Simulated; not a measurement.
## What a change does: geometry relaxation on La₂NiO₄

System: La₂NiO₄ (I4/mmm, 7 atoms in the cell).
Method of run 1: DFT BLYP+U, scalar-relativistic, plane waves, PAW, Ueff = 6.2 eV on Ni d, spin-polarised.

The structure derives from an entry of the Crystallography Open Database. Text and figures count atoms from 1; the logs count them from 0 in places.

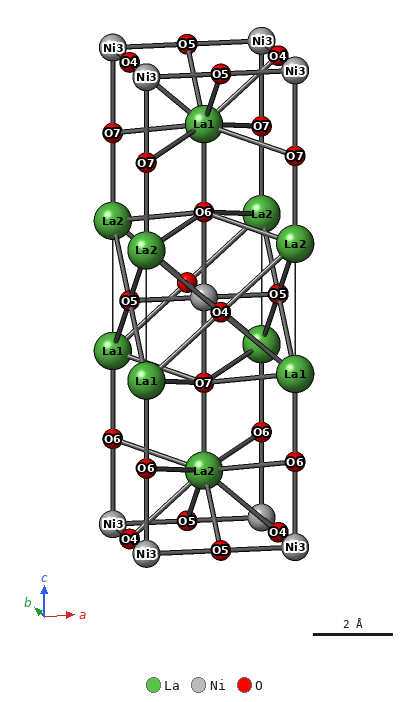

The starting structure (ball-and-stick view of the cell 2 times as large as that of the calculation, set on its symmetry axes, seen slightly off an axis; atoms are numbered from 1 in the order of the input). An atom can appear more than once, as a periodic image.

### Input file, run 1
```yaml
crystal:
  lattice:
    - [-1.9545482979, 1.9545482979, 6.2345706651]
    - [1.9545482979, -1.9545482979, 6.2345706651]
    - [1.9545482979, 1.9545482979, -6.2345706651]
  atoms:
    - { symbol: La, position: [0.3634188459, 0.3634188459, 0.0] }
    - { symbol: La, position: [0.6365811541, 0.6365811541, 0.0] }
    - { symbol: Ni, position: [0.0, 0.0, 0.0], spin: 1.84 }
    - { symbol: O, position: [0.5, 0.0, 0.5] }
    - { symbol: O, position: [0.0, 0.5, 0.5] }
    - { symbol: O, position: [0.1791196659, 0.1791196659, 0.0] }
    - { symbol: O, position: [0.8208803341, 0.8208803341, 0.0] }
basis:
  ecutwfc: 420
  ecutrho_ratio: 4
kpoints:
  mp_grid: { grid: [8, 8, 8] }
hamiltonian:
  xc: blyp
  hubbard: { sites: [{ species: Ni, l: d, u_eff: 6.2 }] }
scf:
  occupations: { method: gaussian, width: 0.05 }
  lower_state_search: "off"
output:
  forces: true
  stress: true
  eigenvalues: true
  populations: true
magnetization:
  spin_polarized: true
relax:
  f_tol: 0.02
  max_steps: 40
  cell: { stress_tol: 0.2, fix: [volume] }
checkpoint:
  read: start.run
  write: ck
  compress: false
  write_wavefunctions: false
  write_every: 100000
```

Command:
```bash
dft run input.yaml --threads 8 --pin off --max-ram 12288MiB --backend cpu --events-out ev --progress --plain --runs-dir out
```

Hardware: 8 threads of Intel Xeon @ 2.50GHz (Skylake/Cascade Lake), 189 GiB of memory available, shared host.

### Output, shortened to warnings, some set-up lines, iterations and results (run 1)
```
Warning: checkpoint.read: spin seed differs: saved 221162976786…, current 3350cc146084…; the loaded state replaces the seed-built initial guess (but the starting_ns of a DFT+U solve that opens without the state's occupation matrices), so the run may converge into the producing seed's basin, or, where the symmetry group that follows from this deck's starting moments and starting_ns does not hold …
Warning: checkpoint.read: hamiltonian.xc differs: saved pbe, current blyp; the SCF iterates under this deck's functional from the saved state
Basis set: ecut = 420 eV, 1897 PW (Γ), FFT grids on a1+a3, a2+a3, a3, exchange–correlation on 54×54×96 points (8 copies of the dense FFT grid, shifted against one another)
Symmetry: 16 space group operations
k-points: 59 of 512
Initial density: read from a saved state, or passed on in memory by an earlier SCF of this step, an earlier step, the calling program or the single point that the run made first
[...]
SCF iter   1: F=—  HF=-20671.121243 eV  |F-HF|=—  |Δ(HF+E_count)|=         —  Δρ=1.11e-2 (↑1.11e-2 ↓1.10e-2)  dr2=3.75e-1  dr2_m=1.05e-4  M=2.000 μB ∫|m|=2.039 μB  β_m=0.30  …
SCF iter   2: F=—  HF=-20671.039122 eV  |F-HF|=—  |Δ(HF+E_count)|=   8.21e-2  Δρ=3.39e-3 (↑3.39e-3 ↓3.22e-3)  dr2=3.53e-2  dr2_m=8.56e-5  M=2.000 μB ∫|m|=2.037 μB  β_m=0.36  …
SCF iter   3: F=—  HF=-20671.031048 eV  |F-HF|=—  |Δ(HF+E_count)|=   8.07e-3  Δρ=1.02e-3 (↑9.54e-4 ↓1.02e-3)  dr2=3.33e-3  dr2_m=6.54e-5  M=2.000 μB ∫|m|=2.038 μB  β_m=0.54  …
SCF iter   4: F=—  HF=-20671.030798 eV  |F-HF|=—  |Δ(HF+E_count)|=   2.50e-4  Δρ=4.82e-4 (↑3.85e-4 ↓4.82e-4)  dr2=6.64e-4  dr2_m=9.17e-6  M=2.000 μB ∫|m|=2.038 μB  β_m=0.54  …
SCF iter   5: F=—  HF=-20671.030794 eV  |F-HF|=—  |Δ(HF+E_count)|=   4.28e-6  Δρ=1.78e-4 (↑1.44e-4 ↓1.78e-4)  dr2=5.64e-5  dr2_m=8.96e-7  M=2.000 μB ∫|m|=2.038 μB  β_m=0.72  …
[... 42 lines ...]
SCF iter   3: F=—  HF=-20671.032038 eV  |F-HF|=—  |Δ(HF+E_count)|=   2.01e-7  Δρ=3.30e-6 (↑3.30e-6 ↓3.28e-6)  dr2=1.34e-8  dr2_m=7.33e-11  M=2.000 μB ∫|m|=2.038 μB  β_m=0.55  …
SCF iter   4: F=—  HF=-20671.032038 eV  |F-HF|=—  |Δ(HF+E_count)|=   1.73e-8  Δρ=7.16e-7 (↑4.45e-7 ↓7.16e-7)  dr2=1.46e-9  dr2_m=4.02e-11  M=2.000 μB ∫|m|=2.038 μB  β_m=0.64  …
SCF iter   5: F=-20671.032038 eV  HF=-20671.032038 eV  |F-HF|=8.00e-11  |Δ(HF+E_count)|=  1.16e-10  Δρ=3.55e-7 (↑3.55e-7 ↓3.28e-7)  dr2=4.59e-10  dr2_m=4.42e-12  M=2.000 μB …
SCF 6 converged in 5 iterations: F = -20671.032038 eV  dr2 = 4.59e-10
relax step   6: F+E_penalty+E_count = -20671.03203828 eV  Δ(F+E_penalty+E_count) = +1.267e-4 eV  max|allowed force component| = 1.472e-2 eV/Å  Δτ_max = 0.0000 Å  P = +8.981 …
basis re-selected at this cell: Δ(F+E_penalty+E_count) = +1.267e-4 eV, ΔP = +0.001 GPa vs the last step (what re-selecting the basis moved, of the pressure what is left beyond the Pulay correction that the steps carried, after the strain that the cell walked since its last selection, with what the …
SCF converged after 5 iterations
Magnetization: 2.0000 μB (33.0000 up, 31.0000 down)
Absolute magnetization: 2.0378 μB (∫|ρ↑−ρ↓|, with the PAW one-centre terms)
Spin contamination: 0.0027 ħ² per cell (⟨S²⟩ above its minimum at these occupations)
Per-site moments (μB) at R_I (Å): [(0.0029915672196480095, 0.9511507377884608), (0.0029915672196478647, 0.9511507377884609), (1.6623239021867577, 0.8048368352665835), (0.07444262544532225, 0.8048368352665835), (0.07444262544532217, 0.8048368352665835), (0.04488272947851057, 0.9229818255534566), …
Free energy (F): -20671.032038 eV
Harris-Foulkes:  -20671.032038 eV  (|F-HF|=8.00e-11)
Internal energy: -20671.032038 eV  (E = F + TS)
E sigma→0 (E₀):  -20671.032038 eV
Fermi energy:    14.116107 eV
--- Per-component energies (eV) ---
  E_band       = -321.807485
  E_kinetic    = 1365.674268
  E_local      = -7234.761836  (includes V_loc(G=0)·N_el)
  E_nonlocal   = 1024.336528
  E_hartree    = 3056.514530
  E_xc         = -651.215953
  E_vxc        = -770.724148  (∫ρ·V_xc dr)
  E_hubbard    = 0.957255  (on-site DFT+U / exact-exchange correction)
  E_vhub       = -23.665730  (the Hubbard potential's part of the band-sum identity)
  E_paw        = -13162.365602  (= ΣΔE_a)
  E_vpaw       = -795.706821  (= ΣTr[D̂ρ^β])
  E_aug_tail   = 0.010364  (compensation charges beyond the density's cutoff)
  E_ewald      = -5070.372146
  E_core_change = 0.190554  (= ΣΔE_core)
  E_smearing   = -0.000000  (= −TS)
  E_closure    = 0.000000  (closes the sum)
  Σ components = -20671.032038   (vs F -20671.032038, Δ=0.00e0)
--- Forces (eV/Å), atoms counted from 1 ---
  atom   1  La    -0.00000000    -0.00000000    -0.01102507
  atom   2  La     0.00000000     0.00000000     0.01102507
  atom   3  Ni     0.00000000     0.00000000     0.00000000
  atom   4  O      0.00000000     0.00000000     0.00000000
  atom   5  O      0.00000000     0.00000000     0.00000000
  atom   6  O      0.00000000     0.00000000     0.01471636
[...]
```

For run 2 the input was changed thus:
```diff
-  xc: blyp
+  xc: { exchange: rpw86, correlation: pbe }
+  dispersion: rvv10
```

How does run 2 compare with run 1?

The total energies belong to different models, so their difference says nothing on which is more stable or more accurate. The gap on the mesh goes from 0.41 to 0.16 eV. The pressure goes from 8.98 to 5.32 GPa.

### Output, shortened to warnings, some set-up lines, iterations and results (run 2)
```
Warning: checkpoint.read: spin seed differs: saved 221162976786…, current 3350cc146084…; the loaded state replaces the seed-built initial guess (but the starting_ns of a DFT+U solve that opens without the state's occupation matrices), so the run may converge into the producing seed's basin, or, where the symmetry group that follows from this deck's starting moments and starting_ns does not hold …
Warning: checkpoint.read: hamiltonian.xc differs: saved pbe, current {"exchange":"rpw86","correlation":"pbe","exx":null}; the SCF iterates under this deck's functional from the saved state
Warning: checkpoint.read: nonlocal correlation: the saved state records none, this deck's functional has rvv10 on all electrons (hamiltonian.pseudopotentials.all_electron_dispersion); the SCF iterates under this deck's functional from the saved state
Basis set: ecut = 420 eV, 1897 PW (Γ), FFT grids on a1+a3, a2+a3, a3, exchange–correlation on 54×54×96 points (8 copies of the dense FFT grid, shifted against one another)
Symmetry: 16 space group operations
k-points: 59 of 512
Initial density: read from a saved state, or passed on in memory by an earlier SCF of this step, an earlier step, the calling program or the single point that the run made first
[...]
SCF iter   1: F=—  HF=-20765.002640 eV  |F-HF|=—  |Δ(HF+E_count)|=         —  Δρ=8.32e-3 (↑7.61e-3 ↓8.32e-3)  dr2=1.80e-1  dr2_m=6.05e-4  M=2.000 μB ∫|m|=2.035 μB  β_m=0.30  …
SCF iter   2: F=—  HF=-20764.972178 eV  |F-HF|=—  |Δ(HF+E_count)|=   3.05e-2  Δρ=2.36e-3 (↑2.11e-3 ↓2.36e-3)  dr2=1.33e-2  dr2_m=2.00e-4  M=2.000 μB ∫|m|=2.033 μB  β_m=0.34  …
SCF iter   3: F=—  HF=-20764.975478 eV  |F-HF|=—  |Δ(HF+E_count)|=   3.30e-3  Δρ=8.60e-4 (↑7.05e-4 ↓8.60e-4)  dr2=1.67e-3  dr2_m=8.59e-5  M=2.000 μB ∫|m|=2.032 μB  β_m=0.51  …
SCF iter   4: F=—  HF=-20764.978146 eV  |F-HF|=—  |Δ(HF+E_count)|=   2.67e-3  Δρ=3.58e-4 (↑2.72e-4 ↓3.58e-4)  dr2=4.03e-4  dr2_m=8.50e-6  M=2.000 μB ∫|m|=2.031 μB  β_m=0.57  …
SCF iter   5: F=—  HF=-20764.978281 eV  |F-HF|=—  |Δ(HF+E_count)|=   1.36e-4  Δρ=9.85e-5 (↑8.18e-5 ↓9.85e-5)  dr2=4.00e-5  dr2_m=7.47e-7  M=2.000 μB ∫|m|=2.031 μB  β_m=0.78  …
[... 42 lines ...]
SCF iter   4: F=—  HF=-20764.982638 eV  |F-HF|=—  |Δ(HF+E_count)|=   2.66e-7  Δρ=1.13e-6 (↑7.88e-7 ↓1.13e-6)  dr2=4.66e-9  dr2_m=2.41e-10  M=2.000 μB ∫|m|=2.031 μB  β_m=0.74  …
SCF iter   5: F=—  HF=-20764.982638 eV  |F-HF|=—  |Δ(HF+E_count)|=  5.97e-10  Δρ=8.13e-7 (↑8.13e-7 ↓6.70e-7)  dr2=1.48e-9  dr2_m=2.34e-11  M=2.000 μB ∫|m|=2.031 μB  β_m=0.70  …
SCF iter   6: F=-20764.982638 eV  HF=-20764.982638 eV  |F-HF|=7.28e-12  |Δ(HF+E_count)|=  2.76e-10  Δρ=1.40e-7 (↑1.31e-7 ↓1.40e-7)  dr2=4.14e-11  dr2_m=4.88e-12  M=2.000 μB …
SCF 6 converged in 6 iterations: F = -20764.982638 eV  dr2 = 4.14e-11
relax step   6: F+E_penalty+E_count = -20764.98263757 eV  Δ(F+E_penalty+E_count) = +3.010e-5 eV  max|allowed force component| = 5.968e-3 eV/Å  Δτ_max = 0.0000 Å  P = +5.322 …
basis re-selected at this cell: Δ(F+E_penalty+E_count) = +3.010e-5 eV, ΔP = +0.001 GPa vs the last step (what re-selecting the basis moved, of the pressure what is left beyond the Pulay correction that the steps carried, after the strain that the cell walked since its last selection, with what the …
SCF converged after 6 iterations
Magnetization: 1.9999 μB (33.0000 up, 31.0000 down)
Absolute magnetization: 2.0299 μB (∫|ρ↑−ρ↓|, with the PAW one-centre terms)
Spin contamination: 0.0027 ħ² per cell (⟨S²⟩ above its minimum at these occupations)
Per-site moments (μB) at R_I (Å): [(0.003446951339696605, 0.9566922845753589), (0.0034469513396964105, 0.95669228457536), (1.6659774878515057, 0.8041181346159553), (0.06908599704246728, 0.8041181346159553), (0.06908599704246737, 0.8041181346159553), (0.04243388340361334, 0.9213961915123822), …
Free energy (F): -20764.982638 eV
Harris-Foulkes:  -20764.982638 eV  (|F-HF|=7.28e-12)
Internal energy: -20764.982622 eV  (E = F + TS)
E sigma→0 (E₀):  -20764.982630 eV
Entropy (-TS):   -0.000016 eV (-0.002 meV/atom)
Fermi energy:    13.706043 eV
--- Per-component energies (eV) ---
  E_band       = -342.500083
  E_kinetic    = 1362.522592
  E_local      = -7229.880622  (includes V_loc(G=0)·N_el)
  E_nonlocal   = 1015.934590
  E_hartree    = 3053.791576
  E_xc         = -651.595568
  E_vxc        = -784.042601  (∫ρ·V_xc dr)
  E_hubbard    = 0.950124  (on-site DFT+U / exact-exchange correction)
  E_vhub       = -23.643346  (the Hubbard potential's part of the band-sum identity)
  E_paw        = -13253.267418  (= ΣΔE_a)
  E_vpaw       = -790.986944  (= ΣTr[D̂ρ^β])
  E_aug_tail   = 0.012840  (compensation charges beyond the density's cutoff)
  E_ewald      = -5063.202563
  E_core_change = -0.248173  (= ΣΔE_core)
  E_smearing   = -0.000016  (= −TS)
  E_closure    = -0.000000  (closes the sum)
  Σ components = -20764.982638   (vs F -20764.982638, Δ=0.00e0)
--- Forces (eV/Å), atoms counted from 1 ---
  atom   1  La     0.00000000    -0.00000000    -0.00253730
  atom   2  La     0.00000000    -0.00000000     0.00253730
  atom   3  Ni     0.00000000     0.00000000     0.00000000
  atom   4  O     -0.00000000     0.00000000     0.00000000
  atom   5  O      0.00000000     0.00000000     0.00000000
[...]
```

### The two runs side by side

```tsv
quantity	run 1	run 2
outcome	converged	converged
free energy per atom (eV)	−2953.0046	−2966.4261
gap on the mesh (eV)	0.41	0.16
net moment of the cell (μB)	2.00	2.00
absolute moment of the cell (μB)	2.04	2.03
pressure (GPa)	8.98	5.32
largest force (eV/Å)	0.015	0.006
irreducible k-points	59	59
wall time (shared host)	87 s	82 s
```

For run 1: The cell is under a pressure of 9.0 GPa at this level, so it is not at its volume of zero pressure. For run 2: The cell is under a pressure of 5.3 GPa at this level, so it is not at its volume of zero pressure.
